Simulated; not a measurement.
A series of calculations on SnS

Part 1: Relaxation

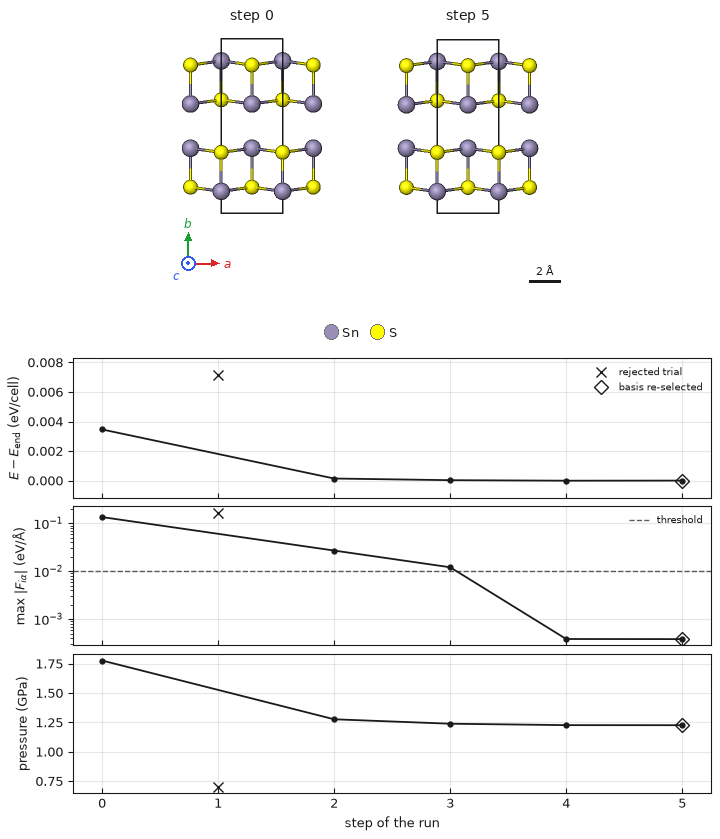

First and last geometry of a relaxation of a crystal of SnS (built on the SnS-type type), with the history of the run. Style: ball-and-stick. Shown: the conventional cell (2 times the calculation's cell), along the c axis. Lengths and directions refer to the drawn axes.

Case: volume × 0.960.

Theory: DFT PBE, scalar-relativistic, plane waves, PAW. Set-up: plane-wave cutoff 420 eV; k-point mesh 10 × 10 × 8; occupations gaussian; smearing width 0.05 eV; no spin polarisation; cell relaxed at fixed volume; force threshold 0.01 eV/Å; at most 40 steps.

Question: What do the curves and the structures tell?

Answer: It converged. The energy falls by 3.5 meV per cell of the calculation in 3 accepted moves (5 points after the start). The largest force component goes from 0.14 to 0.00038 eV/Å. Pressure: 1.78 GPa at the start and 1.23 GPa at the end. The line search rejected the trial step at point 1 of the run, counted from 0. The SCF was repeated once at an unchanged geometry on a basis and grid sized afresh for the cell, which shifted the energy by less than 0.05 meV per cell of the calculation at most. The largest moves relative to the cell, 0.017 Å, are those of Sn atoms. By element the largest moves are Sn 0.017 Å, S 0.014 Å. The drawn cell changes at constant volume: a 4.075 → 4.085 Å (+0.2 %), b 11.592 → 11.531 Å (−0.5 %), c 4.075 → 4.087 Å (+0.3 %). Near-neighbour distances that change, for instance: S–Sn 2.583 → 2.601 Å, S–Sn 2.895 → 2.902 Å. The space group stays Cmcm (No. 63). Cost: 69 s on 2 threads of Arm Neoverse V1 (shared host), peak memory 0.6 GiB.

| step | E − E(0), meV/atom | largest force component, eV/Å | pressure, GPa | note |
| --- | --- | --- | --- | --- |
| 0 | 0.00 | 0.1353 | 1.78 |  |
| 1 | 0.92 | 0.1676 | 0.70 | rejected |
| 2 | -0.83 | 0.0271 | 1.28 |  |
| 3 | -0.86 | 0.0121 | 1.24 |  |
| 4 | -0.87 | 0.0004 | 1.23 |  |
| 5 | -0.87 | 0.0004 | 1.23 | same geometry, new basis |

Part 2: Relaxation

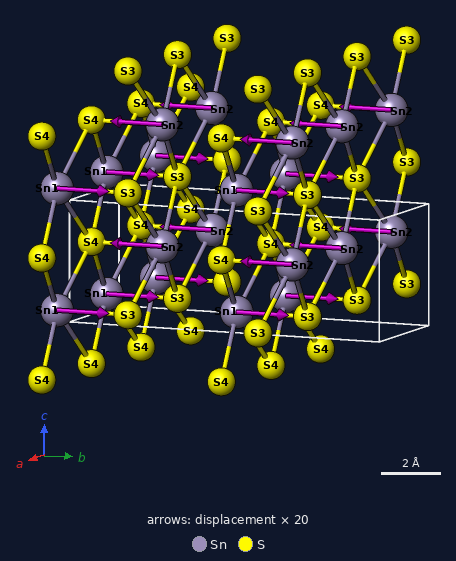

A relaxation of crystalline SnS (built on the SnS-type type). The starting structure is drawn; purple arrows show the displacements (the part carried along by the change of the cell is left out), 20 times their true length.

Style: ball-and-stick. Shown: the conventional cell (2 times the calculation's cell), repeated 2 × 1 × 2 with one cell outlined, slightly off an axis. Lengths and directions refer to the drawn axes.

These are results of DFT PBE, scalar-relativistic, plane waves, PAW, not measurements. Set-up: plane-wave cutoff 420 eV; k-point mesh 10 × 10 × 8; occupations gaussian; smearing width 0.05 eV; no spin polarisation; cell and atoms relaxed; force threshold 0.01 eV/Å; at most 60 steps.

> Describe the change and its energy.

After 4 accepted moves (5 points after the start) the energy has fallen by 14.8 meV per atom. Largest force component: 0.47 eV/Å at the start, 0.0013 eV/Å at the end. The pressure goes from −1.87 to 0.00 GPa. At 1 point the geometry stayed and the basis and grid were re-selected for the new cell (energy shift of less than 0.05 meV per atom at most each time). The largest moves relative to the cell, 0.098 Å, are those of Sn1 and Sn2. Sn2 goes along −b. Largest moves by element: Sn 0.098 Å, S 0.009 Å. Cell: a 4.162 → 4.118 Å (−1.0 %), b 11.518 → 11.820 Å (+2.6 %), c 4.191 → 4.119 Å (−1.7 %). Volume −0.2 %. Some distances before and after: Sn1–S4 2.975 → 2.925 Å, Sn1–S3 2.638 → 2.600 Å. Among the angles between lasting bonds that change: S4–Sn1–S4 166.2° → 169.1°, Sn1–S4–Sn1 166.2° → 169.1°. The space group stays Cmcm (No. 63). Cost: 75 s on 2 threads of Arm Neoverse V1, on a shared host, peak memory 0.6 GiB.

Part 3: A change

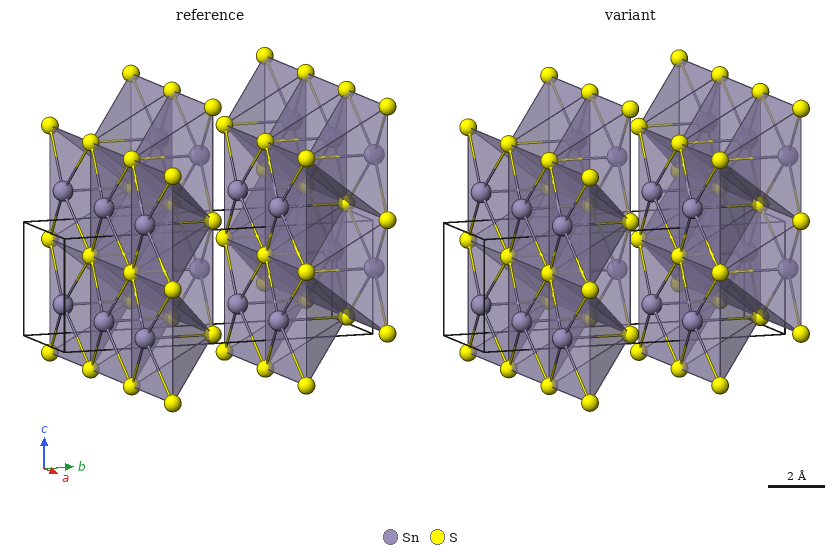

Left: crystalline SnS (built on the SnS-type type). Right: the same structure after one change, at the same scale. Style: polyhedral. Shown: the conventional cell (2 times the calculation's cell), repeated 2 × 1 × 2 with one cell outlined, slightly off an axis. Lengths and directions refer to the drawn axes.

These are results of DFT PBE, scalar-relativistic, plane waves, PAW, not measurements. Set-up: plane-wave cutoff 420 eV; k-point mesh 10 × 10 × 8; occupations gaussian; smearing width 0.05 eV; no spin polarisation.

### What was changed?

The volume is changed by −4.0 %. The cell's shape and the atoms are relaxed at that volume.

### And its effect?

The drawn cell changes as follows: a 4.118 → 4.085 Å (−0.8 %), b 11.820 → 11.531 Å (−2.5 %), c 4.119 → 4.087 Å (−0.8 %); the volume changes by −4.0 %. The largest moves relative to the cell, 0.036 Å, are those of Sn atoms. By element the largest moves are Sn 0.036 Å, S 0.028 Å. Near-neighbour distances before and after: S–Sn 2.925 → 2.902 Å. The space group stays Cmcm (No. 63). The energy rises by 3.6 meV per atom. Pressure: 0.0 GPa before, 1.2 GPa after.
